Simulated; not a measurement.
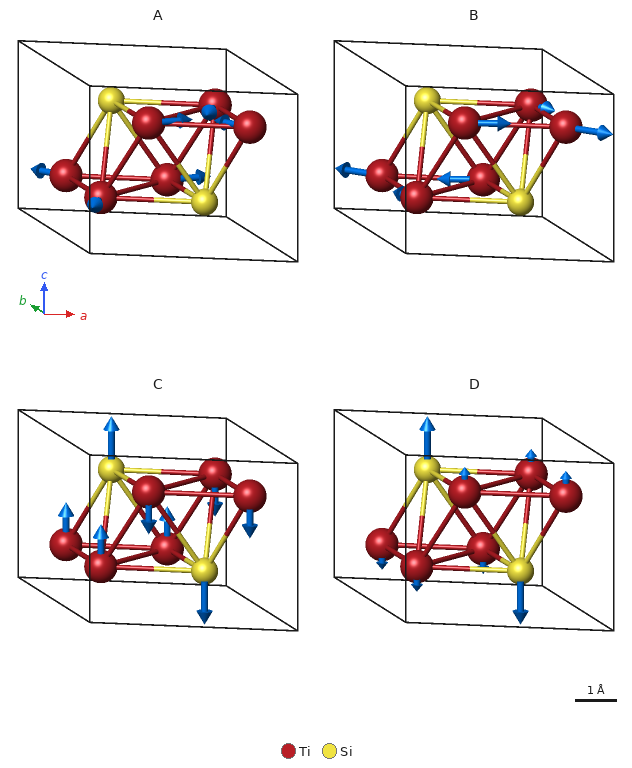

Four optical modes of a crystal of Ti3Si relaxed at 25 GPa at the zone centre, in no order (one member of each degenerate set). Displacements are drawn as blue arrows; their common scale and sign are arbitrary. A ball-and-stick model of the cell of the calculation, seen slightly off an axis.

Method: DFT LDA, scalar-relativistic, plane waves, PAW. (plane-wave cutoff 420 eV; k-point mesh 12 × 12 × 8; occupations fermi dirac; smearing width 0.15 eV; target pressure 25 GPa; no spin polarisation)

The frequencies depend somewhat on the k-mesh and the smearing.

> Rank the modes by frequency, softest first.

B (67 cm⁻¹), C (233 cm⁻¹), A (334 cm⁻¹), D (407 cm⁻¹). B, E₂g: The Si atoms hardly move; atoms of one kind move against one another, with no net shift of their sublattice. C, B₁g: All motion is along c; atoms of one kind move against one another, with no net shift of any sublattice; the kinetic energy is shared as Ti 71 %, Si 29 %. A, B₂u: The Si atoms stay at rest; atoms of one kind move against one another, with no net shift of their sublattice; it stretches the Ti–Ti bonds (2.70 Å). D, B₁g: All motion is along c; atoms of one kind move against one another, with no net shift of any sublattice; it stretches the Si–Ti bonds (2.60 Å); the kinetic energy is shared as Si 71 %, Ti 29 %. The crystal is metallic in this run.

The LDA phonon run behind this needed 23 min on 2 threads of AMD EPYC 7R43 (Zen 3), with a peak memory of 5 GiB. The command was `dft run input.yaml --threads 2 --pin off --max-ram 6144MiB --backend cpu --events-out ev --progress --plain --runs-dir out`. The host was shared, so the time is rough. The program was a development build.
